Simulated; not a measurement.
**Nudged elastic band, with input and output: LiAl$_{27}$ (part 3 of 3)**

LiAl$_{27}$ (defect cell, 28 atoms in the cell); DFT PBE, scalar-relativistic, plane waves, PAW, no spin polarisation; cutoff 420 eV, 3×3×3 k-mesh, Gaussian smearing of 0.1 eV. The structure derives from a Materials Project entry. It belongs to a series of runs on one base structure; here: climbing-image band for the jump of Li by 2.65 A.

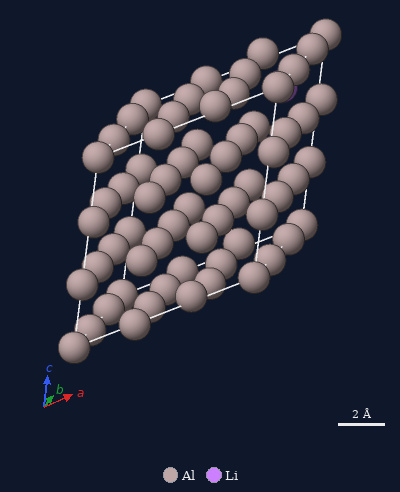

*The input geometry (spheres-only view of the cell of the calculation, seen slightly off an axis). An atom can appear more than once, as a periodic image.*

### The last band as extended XYZ, continued
```
28
Lattice="-6.0624 -6.0624 0.0000 -6.0624 0.0000 -6.0624 0.0000 -6.0624 -6.0624" Properties=species:S:1:pos:R:3:forces:R:3 image=3 energy=-14713.18891
Al   -8.0566   -8.0845   -8.0711   -0.0005   0.0026   0.0026
Al   -6.0111   -6.0557   -8.0861    0.0015  -0.0003  -0.0010
Al   -4.0200   -3.9739   -8.1907   -0.0060  -0.0002   0.0030
Al   -6.0665   -8.1166   -6.0260    0.0024   0.0030  -0.0028
Al   -4.0160   -6.1534   -6.0092   -0.0048   0.0020  -0.0004
Al   -2.0372   -4.0684   -6.0752   -0.0006  -0.0017  -0.0031
Al   -4.3166   -7.6638   -3.6834    0.0139   0.0038  -0.0001
Al   -2.0003   -6.0559   -4.0233    0.0007   0.0028   0.0019
Al    0.0034   -3.9876   -4.0922    0.0022  -0.0041   0.0041
Al   -8.0558   -6.0738   -6.0577   -0.0007  -0.0014  -0.0019
Al   -5.9636   -4.0860   -6.1093    0.0049   0.0011  -0.0003
Al   -4.0060   -2.0556   -6.0257   -0.0018  -0.0013   0.0013
Al   -6.1792   -5.9665   -4.0465    0.0001  -0.0001   0.0022
Al   -4.0240   -4.0657   -4.0160   -0.0025   0.0015  -0.0016
Al   -2.0378   -2.0063   -4.0127   -0.0008   0.0035   0.0019
Al   -3.9304   -6.1290   -1.9446   -0.0150  -0.0092   0.0088
Al   -1.9995   -4.0567   -2.0263    0.0001  -0.0014  -0.0016
Al   -0.0811   -2.0275   -1.9388    0.0012   0.0024   0.0015
Al   -7.9276   -4.0106   -4.0706   -0.0012   0.0013  -0.0006
Al   -5.9646   -1.9717   -3.9946    0.0052   0.0009  -0.0006
Al   -4.0201    0.1080   -4.1034   -0.0057  -0.0024  -0.0004
Al   -6.1750   -4.0324   -2.1120    0.0002  -0.0028   0.0011
Al   -4.0160   -2.0698   -1.9284   -0.0042  -0.0001  -0.0015
Al   -2.1021    0.0021   -2.0186    0.0034  -0.0008   0.0002
Al   -4.3120   -4.3908   -0.4068    0.0121  -0.0040  -0.0074
Al   -1.8336   -2.0320    0.0121    0.0009  -0.0001   0.0009
Al   -0.0788   -0.0782    0.0115    0.0010  -0.0005  -0.0028
Li   -9.7951   -9.0622  -11.1330   -0.0060   0.0055  -0.0035
28
Lattice="-6.0624 -6.0624 0.0000 -6.0624 0.0000 -6.0624 0.0000 -6.0624 -6.0624" Properties=species:S:1:pos:R:3:forces:R:3 image=4 energy=-14713.52605
Al   -8.0537   -8.0747   -8.0686    0.0000   0.0014   0.0249
Al   -6.0257   -6.0363   -8.1058   -0.0227   0.0165  -0.0176
Al   -4.0245   -4.0125   -8.1364   -0.0140  -0.0829   0.1143
Al   -6.1118   -8.0957   -6.0469   -0.0881   0.0217  -0.0206
Al   -4.0175   -6.1406   -6.0073   -0.0057   0.0007   0.0211
Al   -2.0343   -4.0628   -6.0755    0.0063  -0.0126   0.0087
Al   -4.2535   -7.8080   -3.6061    0.1347  -0.2465   0.1518
Al   -2.0012   -6.0494   -4.0344   -0.0031  -0.0029   0.0014
Al    0.0311   -3.9786   -4.1010    0.0502  -0.0064   0.0070
Al   -8.0535   -6.0754   -6.0675    0.0011  -0.0242  -0.0003
Al   -5.9751   -4.0875   -6.0969   -0.0159  -0.0207   0.0344
Al   -4.0094   -2.0474   -6.0336   -0.0100   0.0033  -0.0018
Al   -6.1559   -5.9737   -4.0432    0.0329  -0.0251   0.0251
Al   -4.0254   -4.0546   -4.0266   -0.0039  -0.0010   0.0051
Al   -2.0346   -2.0055   -4.0181    0.0041  -0.0076   0.0134
Al   -3.9656   -6.0703   -2.0041   -0.0665   0.0729  -0.0735
Al   -2.0002   -4.0456   -2.0325   -0.0040  -0.0022   0.0027
Al   -0.0792   -2.0204   -1.9567    0.0055  -0.0080  -0.0099
Al   -8.0539   -3.9652   -4.1157   -0.2058   0.0519  -0.0515
Al   -5.9758   -1.9839   -3.9929   -0.0141  -0.0338   0.0218
Al   -4.0247    0.0543   -4.0651   -0.0138  -0.1146   0.0827
Al   -6.1530   -4.0357   -2.1046    0.0316  -0.0260   0.0254
Al   -4.0171   -2.0722   -1.9378   -0.0042  -0.0216  -0.0013
Al   -2.0827    0.0254   -2.0419    0.0323   0.0231  -0.0239
Al   -4.2491   -4.4688   -0.2644    0.1312  -0.1563   0.2421
Al   -1.7516   -2.0118   -0.0076    0.1296   0.0175  -0.0136
Al   -0.0766   -0.0605    0.0043    0.0047   0.0108   0.0079
Li   -9.8510   -8.7191  -11.4781   -0.0923   0.5729  -0.5758
28
Lattice="-6.0624 -6.0624 0.0000 -6.0624 0.0000 -6.0624 0.0000 -6.0624 -6.0624" Properties=species:S:1:pos:R:3:forces:R:3 image=5 energy=-14714.06212
Al   -8.0425   -8.0718   -8.0612    0.0078  -0.0069   0.0231
Al   -6.0658   -6.0157   -8.1273   -0.0321   0.0082  -0.0088
Al   -4.0333   -4.0690   -8.0659   -0.0117  -0.0653   0.0854
Al   -6.1857   -8.0684   -6.0744   -0.0683   0.0210  -0.0190
Al   -4.0300   -6.0414   -6.0405   -0.0147   0.0793  -0.0242
Al   -2.0233   -4.0564   -6.0678    0.0102  -0.0067   0.0088
Al   -4.1204   -7.9726   -3.5986    0.1304  -0.1622   0.0169
Al   -2.0092   -6.0480   -4.0457   -0.0097  -0.0071  -0.0020
Al    0.0449   -3.9854   -4.0940    0.0201  -0.0176   0.0173
Al   -8.0436   -6.0805   -6.0704    0.0079  -0.0213   0.0081
Al   -6.0128   -4.0796   -6.0740   -0.0300  -0.0016   0.0281
Al   -4.0203   -2.0393   -6.0403   -0.0158   0.0054  -0.0045
Al   -6.1185   -6.0020   -4.0415    0.0379  -0.0370   0.0100
Al   -4.0316   -4.0456   -4.0344   -0.0086  -0.0049   0.0085
Al   -2.0238   -2.0123   -4.0238    0.0084  -0.0074   0.0076
Al   -4.0273   -6.0379   -2.0378   -0.0556   0.0219  -0.0235
Al   -2.0072   -4.0355   -2.0348   -0.0106   0.0005   0.0065
Al   -0.0502   -2.0133   -1.9931    0.0320  -0.0069  -0.0233
Al   -8.1604   -3.9432   -4.1362   -0.1048   0.0082  -0.0077
Al   -6.0125   -2.0064   -4.0000   -0.0281  -0.0268   0.0021
Al   -4.0333   -0.0136   -4.0109   -0.0115  -0.0842   0.0638
Al   -6.1185   -4.0386   -2.0784    0.0361  -0.0117   0.0349
Al   -4.0291   -2.0407   -2.0332   -0.0145   0.0247  -0.0836
Al   -2.0359    0.0455   -2.0629    0.0411   0.0093  -0.0099
Al   -4.1190   -4.4727   -0.1057    0.1274  -0.0185   0.1602
Al   -1.7169   -1.9976   -0.0215    0.0322   0.0074  -0.0034
Al   -0.0477   -0.0235   -0.0031    0.0306   0.0236   0.0074
Li   -9.9535   -8.4223  -11.7734   -0.1058   0.2766  -0.2788
28
Lattice="-6.0624 -6.0624 0.0000 -6.0624 0.0000 -6.0624 0.0000 -6.0624 -6.0624" Properties=species:S:1:pos:R:3:forces:R:3 image=6 energy=-14714.16823
Al   -8.0647   -8.0817   -8.0752   -0.0001   0.0004  -0.0002
Al   -6.0838   -6.0322   -8.1013    0.0008  -0.0011   0.0006
Al   -4.0375   -4.0573   -8.0725   -0.0002   0.0002  -0.0004
Al   -6.2646   -8.0700   -6.0619    0.0000   0.0001   0.0002
Al   -4.0440   -5.8785   -6.0612    0.0005  -0.0008   0.0004
Al   -2.0122   -4.0497   -6.0568    0.0001   0.0000  -0.0001
Al   -4.0470   -8.0669   -3.7595    0.0001   0.0003  -0.0012
Al   -2.0162   -6.0505   -4.0343    0.0004   0.0002   0.0004
Al    0.0044   -4.0313   -4.0418   -0.0003  -0.0006   0.0005
Al   -8.0596   -6.0698   -6.0568    0.0006  -0.0003  -0.0002
Al   -6.0509   -4.0590   -6.0568   -0.0003   0.0000  -0.0001
Al   -4.0306   -2.0306   -6.0523    0.0000  -0.0001   0.0001
Al   -6.0780   -6.0384   -4.0245    0.0006  -0.0008  -0.0001
Al   -4.0375   -4.0510   -4.0333   -0.0002   0.0000   0.0003
Al   -2.0086   -2.0194   -4.0309    0.0001   0.0004   0.0003
Al   -4.0374   -6.0614   -2.0260   -0.0006  -0.0004  -0.0005
Al   -2.0281   -4.0269   -2.0087    0.0008  -0.0008  -0.0005
Al    0.0005   -2.0193   -2.0227    0.0002   0.0005   0.0000
Al   -8.1009   -4.0170   -4.0570    0.0015  -0.0015   0.0014
Al   -6.0553   -2.0193   -4.0215    0.0000   0.0004   0.0001
Al   -4.0375   -0.0057   -4.0181   -0.0003  -0.0004   0.0006
Al   -6.0674   -4.0389   -2.0230    0.0005   0.0000   0.0004
Al   -4.0455   -2.0068   -2.2350    0.0001   0.0003  -0.0001
Al   -2.0096    0.0204   -2.0300    0.0000  -0.0006   0.0004
Al   -4.0476   -4.3595   -0.0012    0.0008   0.0013   0.0006
Al   -1.7252   -2.0041   -0.0010   -0.0015   0.0000   0.0002
Al   -0.0047    0.0029    0.0057   -0.0006  -0.0001  -0.0005
Li  -10.0402   -8.1774  -12.0794   -0.0033   0.0033  -0.0025
```

This output came from the following input.

### The input
```yaml
crystal:
  lattice:
    - [-6.0624313821, -6.0624313821, 0.0]
    - [-6.0624313821, 0.0, -6.0624313821]
    - [0.0, -6.0624313821, -6.0624313821]
  atoms:
    - { symbol: Al, position: [0.6666666667, 0.6654556163, 0.6659113356] }
    - { symbol: Al, position: [0.339077378, 0.6638984032, 0.6644427285] }
    - { symbol: Al, position: [0.0152715143, 0.6511991774, 0.6517954254] }
    - { symbol: Al, position: [0.6674865628, 0.3305223392, 0.6670503382] }
    - { symbol: Al, position: [0.3304879559, 0.3352570436, 0.6676154754] }
    - { symbol: Al, position: [-0.0018057311, 0.3337664464, 0.6677878] }
    - { symbol: Al, position: [0.643749154, 0.0230800807, 0.640830682] }
    - { symbol: Al, position: [0.3312075864, -0.0011952903, 0.667613796] }
    - { symbol: Al, position: [0.0191438572, 0.0161843302, 0.6481659527] }
    - { symbol: Al, position: [0.6671693293, 0.6661918409, 0.3320990369] }
    - { symbol: Al, position: [0.3308190954, 0.6674154472, 0.3351667143] }
    - { symbol: Al, position: [-0.0018359047, 0.6675779057, 0.333756673] }
    - { symbol: Al, position: [0.6669004638, 0.3334041586, 0.3330189456] }
    - { symbol: Al, position: [0.3307793624, 0.3342133294, 0.3340684895] }
    - { symbol: Al, position: [-0.0017723581, 0.3333405901, 0.3330856722] }
    - { symbol: Al, position: [0.6668205547, -0.0010860021, 0.3339491508] }
    - { symbol: Al, position: [0.3305780373, -0.0011265258, 0.3354074895] }
    - { symbol: Al, position: [0.0015099524, 0.0, 0.3299664272] }
    - { symbol: Al, position: [0.6451879237, 0.6416058366, 0.0223670934] }
    - { symbol: Al, position: [0.3312703302, 0.6674093957, -0.0009897542] }
    - { symbol: Al, position: [0.0177293017, 0.6488512659, 0.0156239164] }
    - { symbol: Al, position: [0.6668422433, 0.3340215783, -0.0008656296] }
    - { symbol: Al, position: [0.3303115989, 0.3354330672, -0.0008818759] }
    - { symbol: Al, position: [0.0018525005, 0.3286540893, 0.0007120573] }
    - { symbol: Al, position: [0.6410468089, 0.0258220422, 0.0266068274] }
    - { symbol: Al, position: [0.3380905456, -0.0022152687, -0.0018475342] }
    - { symbol: Al, position: [0.0008216562, -0.0004552946, 0.0] }
    - { symbol: Li, position: [0.8165559923, 0.84260937, 0.8395836033] }
basis:
  ecutwfc: 420
  xc_grid: 2
kpoints:
  mp_grid: { grid: [3, 3, 3], shift: [0.0, 0.0, 0.0] }
hamiltonian:
  xc: pbe
scf:
  occupations: { method: gaussian, width: 0.1 }
output:
  forces: true
neb:
  images: 5
  f_tol: 0.05
  max_iterations: 70
  order_check: false
  final_atoms:
    - { symbol: Al, position: [0.6656769125, 0.6646036636, 0.6674093957] }
    - { symbol: Al, position: [0.3311093951, 0.6724107114, 0.6638984032] }
    - { symbol: Al, position: [0.0018333809, 0.6641524287, 0.6674154472] }
    - { symbol: Al, position: [0.682290583, 0.351062635, 0.6488512659] }
    - { symbol: Al, position: [0.3184620921, 0.3486048476, 0.6511991774] }
    - { symbol: Al, position: [0.0004233396, 0.3314974286, 0.6675779057] }
    - { symbol: Al, position: [0.68903376, -0.0214787429, 0.6416058366] }
    - { symbol: Al, position: [0.3325780023, 0.0, 0.6654556163] }
    - { symbol: Al, position: [-0.0012342964, 0.0005026626, 0.6661918409] }
    - { symbol: Al, position: [0.6657847908, 0.6636449322, 0.3354330672] }
    - { symbol: Al, position: [0.3342821421, 0.6638212892, 0.3352570436] }
    - { symbol: Al, position: [0.0007351562, 0.6641126957, 0.3342133294] }
    - { symbol: Al, position: [0.667378724, 0.3351858339, 0.3286540893] }
    - { symbol: Al, position: [0.3344544666, 0.3315276023, 0.3337664464] }
    - { symbol: Al, position: [-0.0002476611, 0.3315609752, 0.3333405901] }
    - { symbol: Al, position: [0.6658010371, 0.0001755766, 0.3340215783] }
    - { symbol: Al, position: [0.3337170049, 0.0008198961, 0.3305223392] }
    - { symbol: Al, position: [-0.0003143877, 0.0002337972, 0.3334041586] }
    - { symbol: Al, position: [0.6648191324, 0.6714238789, -0.0022152687] }
    - { symbol: Al, position: [0.3342804627, 0.6645409197, -0.0011952903] }
    - { symbol: Al, position: [0.0020741562, 0.6639113706, -0.0011265258] }
    - { symbol: Al, position: [0.6666666667, 0.3341549895, -0.0004552946] }
    - { symbol: Al, position: [0.3148326194, 0.3524771905, 0.0161843302] }
    - { symbol: Al, position: [-0.0033669062, 0.3348432857, 0.0] }
    - { symbol: Al, position: [0.6932734941, -0.0256198578, 0.0258220422] }
    - { symbol: Al, position: [0.3074973487, -0.0229175126, 0.0230800807] }
    - { symbol: Al, position: [0.0006158175, 0.000153888, -0.0010860021] }
    - { symbol: Li, position: [0.50625027, 1.1498893256, 0.84260937] }
```

Launched with:
```bash
dft run input.yaml --threads 4 --pin off --max-ram 10240MiB --backend cpu --events-out ev --progress --plain --runs-dir out
```

### Summary

```tsv
quantity	value
outcome	converged
barrier, forward	0.979 eV
barrier, backward	0.979 eV
electrons treated	84
hardware	4 threads of Arm Neoverse V1, 24 GiB of memory available, shared host
wall time	17 min (CPU time 46 min)
peak memory	3 GiB
```

### Remarks

The order of the saddle point was not checked.
